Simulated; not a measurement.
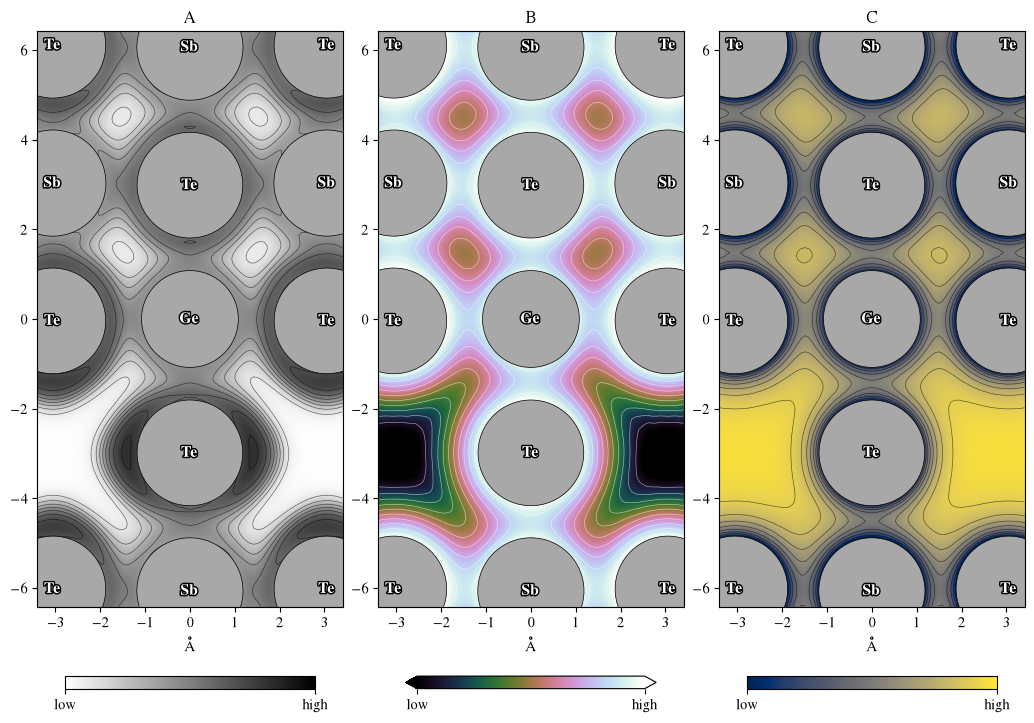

GeSb₂Te₄: 3 fields on the (010) plane of the conventional cell, with unlabelled colour scales. Grey discs cover the atomic cores.

Space group I-4m2; a cell that goes back to a database of computed crystals (as listed there, or changed since), not necessarily the ambient phase.

All numbers below come from an electronic-structure code, DFT PBE, scalar-relativistic, plane waves, PAW.

```
Ge Sb Te
1.0
     6.11672    0.00000    0.00000
     0.00000    6.11672    0.00000
     0.00000    0.00000   12.13178
Ge Sb Te
2 4 8
Direct
  0.00000 0.00000 0.00000
  0.50000 0.50000 0.50000
  0.00000 0.00000 0.50000
  0.50000 0.50000 0.00000
  0.50000 0.00000 0.25000
  0.00000 0.50000 0.75000
  0.00000 0.50000 0.00348
  0.50000 0.00000 0.50348
  0.00000 0.00000 0.24616
  0.50000 0.50000 0.74616
  0.00000 0.50000 0.49652
  0.50000 0.00000 0.99652
  0.00000 0.00000 0.75384
  0.50000 0.50000 0.25384
```

### Which field does each panel show? The fields are: electron localisation function, electrostatic potential energy of an electron and valence pseudo-density.

Panel A: electron localisation function. Panel B: valence pseudo-density. Panel C: electrostatic potential energy of an electron (low next to the atoms, rising into the space between them). From the grid: Ge–Te (2.99 Å): ρ is about 0.26 e/Å³ halfway; the ELF peaks at about 0.60 in the valence shell of Te, 1.3 Å from its nucleus, and is about 0.50 at the midpoint. Sb–Te (3.06 Å): ρ at the midpoint is about 0.27 e/Å³; the ELF peaks at about 0.60 in the valence shell of Te, 1.3 Å from its nucleus, and is about 0.50 at the midpoint.

A run of the PBE cell relaxation behind this (7 atoms in its input) took 4.7 min (wall time) on 2 threads of Arm Neoverse V1, with a peak memory of 0.96 GiB. Launch command: `dft run input.yaml --threads 2 --pin off --max-ram 5120MiB --backend cpu --events-out ev --progress --plain --runs-dir out`. The host was shared, and the program was a development build.
